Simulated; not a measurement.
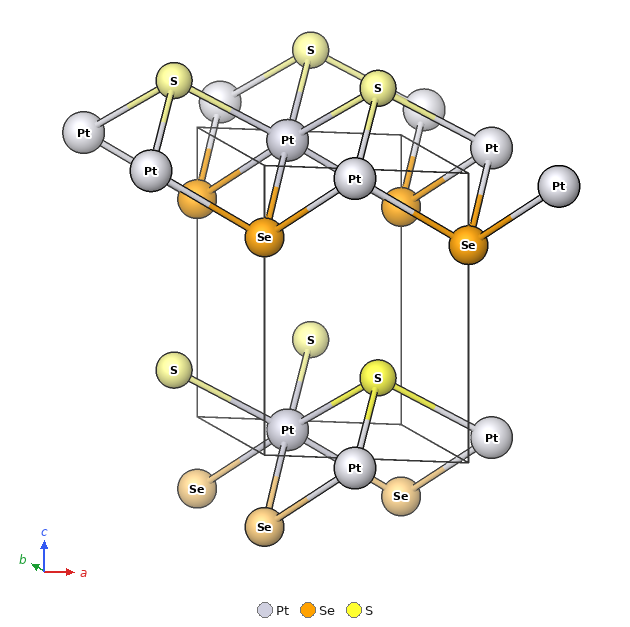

The crystal in a ball-and-stick representation, seen slightly off an axis. The parallelepiped is the conventional unit cell. The first bonded neighbours in the surrounding cells are also shown, in fainter colours.

PtSeS, space group P3m1 (No. 156), a = 3.642 Å, b = 3.642 Å, c = 5.172 Å, α = 90.00°, β = 90.00°, γ = 120.00°. Origin of the cell: a structure listed in the Materials Project. Earlier steps of the study may have refined or changed the cell and positions. It went into a calculation with the program.

This one geometry was computed with an electronic-structure code (DFT, plane waves, PAW) at three levels of theory: HSE06, r2SCAN and PBE.

Which level gives the highest pressure at this volume, and what does that say about its equilibrium volume?

Highest: PBE (3.7 GPa), which points to the largest equilibrium volume. Lowest, with the smallest volume: HSE06 (-0.8 GPa). Levels within 0.5 GPa of each other can't be told apart.

How does the band gap change with the level of theory?

PBE: a gap of 0.09 eV, indirect; r2SCAN: a gap of 0.24 eV, indirect; HSE06: a gap of 0.53 eV, indirect.

Collect the results in a table.

| level | cutoff (eV) | k-mesh of the run's cell | gap (eV) | pressure (GPa) |
| --- | --- | --- | --- | --- |
| HSE06 | 420 | 6×6×4 | 0.53 | -0.8 |
| r2SCAN | 500 | 12×12×6 | 0.24 | 1.3 |
| PBE | 420 | 12×12×6 | 0.09 | 3.7 |

Gaps are taken on the k-mesh, the band path or extra points of each run.

Wall time of the runs with 3 atoms in the input: PBE single point, 5.7 s; r2SCAN single point, 12 s; HSE06 single point, 1.8 min. They ran on 4 threads of Intel Xeon at 2.7 GHz. Launch command: `dft run input.yaml --threads 4 --pin off --max-ram 4608MiB --backend cpu --events-out ev --progress --plain --runs-dir out`. The times give a sense of scale, and aren't a controlled comparison. The hosts were shared with other jobs. The program was a development build.
